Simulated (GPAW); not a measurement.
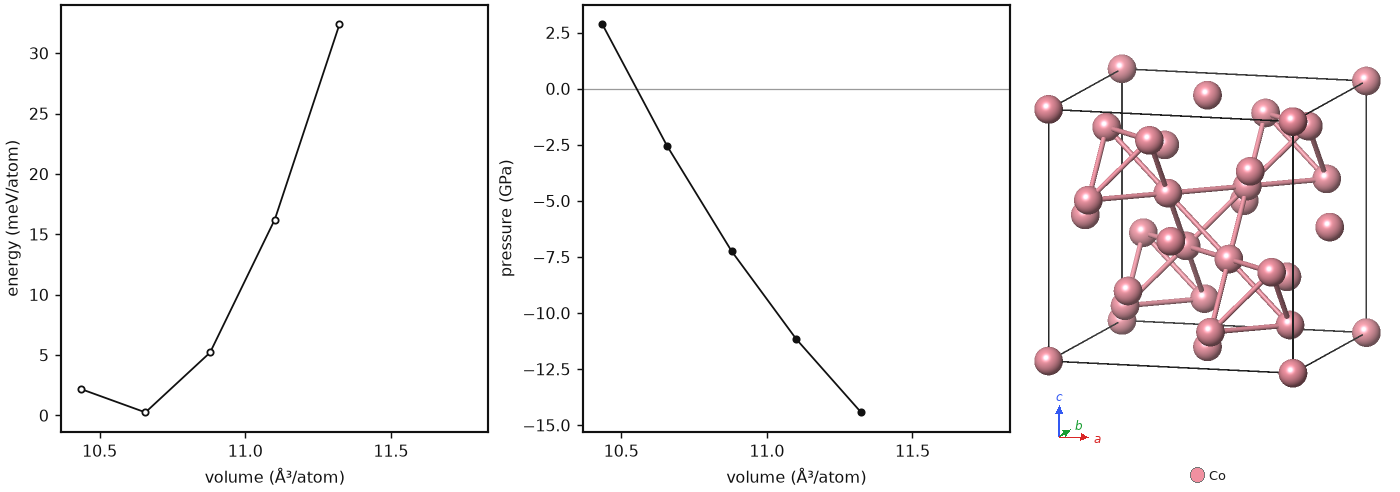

The figure shows the energy and pressure against volume for Co, space group Fd-3m (No. 227). The conventional cell is drawn beside the plot.

Structure:
```yaml
crystal:
  lattice:
    - [0.00000, 3.21737, 3.21737]
    - [3.21737, 0.00000, 3.21737]
    - [3.21737, 3.21737, 0.00000]
  atoms:
    - { symbol: Co, position: [0.12500, 0.12500, 0.12500] }
    - { symbol: Co, position: [0.62500, 0.12500, 0.12500] }
    - { symbol: Co, position: [0.12500, 0.62500, 0.12500] }
    - { symbol: Co, position: [0.12500, 0.12500, 0.62500] }
    - { symbol: Co, position: [0.50000, 0.50000, 0.50000] }
    - { symbol: Co, position: [0.75000, 0.75000, 0.75000] }
```

Computed with GPAW 26.7.0: PAW DFT in plane waves, on a grid or in atomic orbitals, collinear spins; energies at scaled volumes of the given cell, shape and fractions fixed, counted from the fit's minimum, third-order Birch-Murnaghan fit. Level: LDA, collinear spin.

| setting | value |
| --- | --- |
| k mesh | 6×6×6 |
| occupations | Fermi–Dirac |
| smearing width | 0.05 eV |
| potentials | GPAW PAW data sets (gpaw data 1.2.1) |
| wave cutoff | 600 eV |
| program settings | basis pw |

The points at volume 11.55 Å³/atom and 11.77 Å³/atom are left out of the plot. What values does the calculation give there?

```json
{"volume (Å³/atom)": "11.55", "energy (meV/atom)": "52.64", "pressure (GPa)": "-17.25"}
{"volume (Å³/atom)": "11.77", "energy (meV/atom)": "76.58", "pressure (GPa)": "-19.81"}
```

Timing: the LDA equation of state behind this (6 atoms in its input) took 20 min of wall time on one thread of Arm Neoverse V1. The host was shared with other jobs, which can slow a run.
